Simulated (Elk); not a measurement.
# Energy of Pd along an even scaling of the cell

System: Pd (1 atom in the cell).
Method: Kohn-Sham DFT of a periodic cell, PBEsol, APW+lo converged, no spin polarisation (Elk 11.2.3 (patched build)).

The 7 runs differ only in the geometry, by an even scaling of the cell at fixed fractional positions. The structure derives from a Materials Project entry.

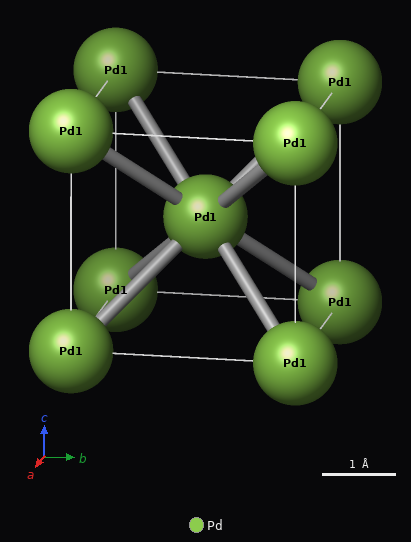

Figure 1. The structure of run 4 (ball-and-stick view of the cell 2 times as large as that of the calculation, set on its symmetry axes, seen slightly off an axis; atoms are numbered from 1 in the order of the input). An atom can appear more than once, as a periodic image.

### Input of run 4
```
tasks
  0

xctype
  22

rgkmax
  10.0

gmaxvr
  20.0

lmaxapw
  10

lmaxo
  8

nrmtscf
  1.5

nxlo
  2

lorbcnd
  .true.

nempty
  8

epspot
  1e-06

epsengy
  1e-05

maxscl
  120

stype
  3

swidth
  0.001837466

tforce
  .true.

sppath
  './'

avec
  -2.97118048095 2.97118048095 2.97118048095
  2.97118048095 -2.97118048095 2.97118048095
  2.97118048095 2.97118048095 -2.97118048095

atoms
  1
  'Pd.in'
  1
  0.0000000000 0.0000000000 0.0000000000   0.000 0.000 0.000

ngridk
  12 12 12
```

Command:
```bash
OMP_NUM_THREADS=2 elk
```

Run 3 differs from it as follows:
```diff
-  -2.97118048095 2.97118048095 2.97118048095
-  2.97118048095 -2.97118048095 2.97118048095
-  2.97118048095 2.97118048095 -2.97118048095
+  -2.95123907157 2.95123907157 2.95123907157
+  2.95123907157 -2.95123907157 2.95123907157
+  2.95123907157 2.95123907157 -2.95123907157
```

### Results, with one run withheld

```tsv
run	volume per atom (Å³)	free energy per atom, from the lowest run given (meV)
1	14.614	0.00
2	14.925	2.92
3	15.236	?
4	15.547	29.88
5	15.858	52.08
6	16.169	79.09
7	16.480	110.32
```

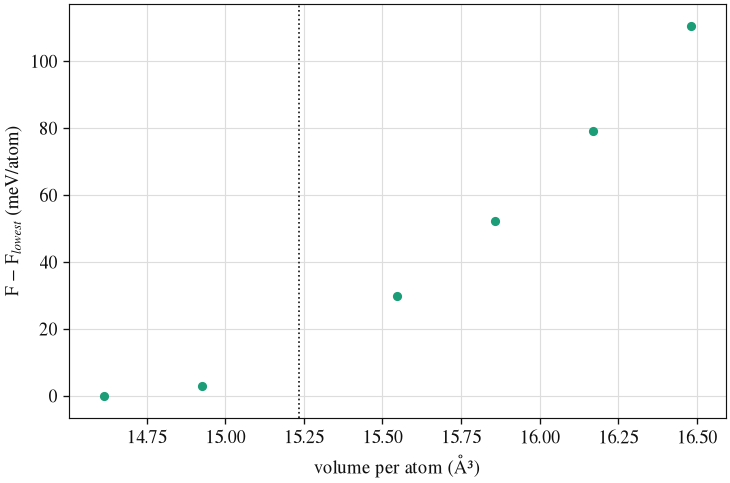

Figure 2. Free energy per atom of the runs given; the dotted line marks run 3.

Fit the runs given and predict run 3.

A cubic polynomial in V^(−2/3) (the Birch–Murnaghan form), fitted to the 6 runs given, misses them by at most 0.02 meV per atom. With x = V^(−2/3) − 0.16034 Å⁻², it reads F = 31.671 − 9401.8 x + 6.7392e+05 x² + 3.3098e+06 x³ (meV per atom). At run 3 it gives 13.21 meV per atom, and the run itself gives 13.20. The fit has its minimum at 14.654 Å³ per atom, where V d²F/dV² gives 201 GPa: the bulk modulus at this level, since symmetry fixes the shape and the positions.

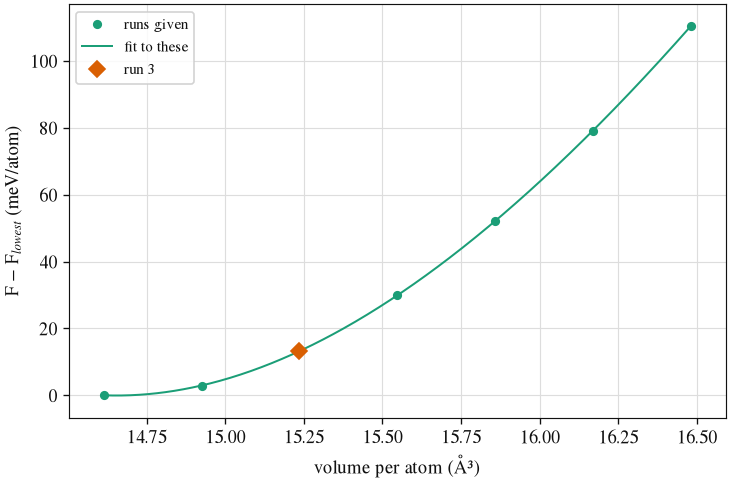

Figure 3. The fit and the withheld run.

### End of the output (run 3)
```
[...]
 Madelung                    :     -6123.8972380875
 xc potential                :     -186.25030613242
 exchange                    :     -138.92955814186
 correlation                 :     -2.7824971461106
 electron entropic           :    -0.36712218735577E-03
 total energy                :     -5044.6142827805



Charges :
 core                        :    28.00000000
 valence                     :    18.00000000
 interstitial                :    1.424811427
 muffin-tins (core leakage)
  species : 1 (Pd)
   atom 1                    :    44.57518857     ( -0.2303272538E-05)
 total in muffin-tins        :    44.57518857
 total calculated charge     :    46.00007477
 total charge                :    46.00000000
 error                       :   0.7477033919E-04

┌──────────────────────────────┐
│ Self-consistent loop stopped │
└──────────────────────────────┘

Wrote STATE.OUT

Warning : forces can be off the total's slope at a low rgkmax or by a GGA

Forces :
 species :    1 (Pd)
  atom :    1
   Hellmann-Feynman          :     0.00000000    0.00000000    0.00000000
   IBS                       :     0.00000000   -0.00000000   -0.00000000
   total force               :     0.00000000    0.00000000    0.00000000
   total magnitude           :     0.00000000
```

Warnings of the run: forces can be off the total's slope: 2 to 8 per cent in diamond at rgkmax 7 and under, 4e-4 Ha/bohr in iron by PBE: check them with a larger rgkmax.

Time and hardware: 7 timed runs behind this (PBEsol equation of state) took 19 to 20 s of wall time each (median 20 s), on 2 threads of Arm Neoverse V1. The hosts were shared with other jobs, which can slow a run.
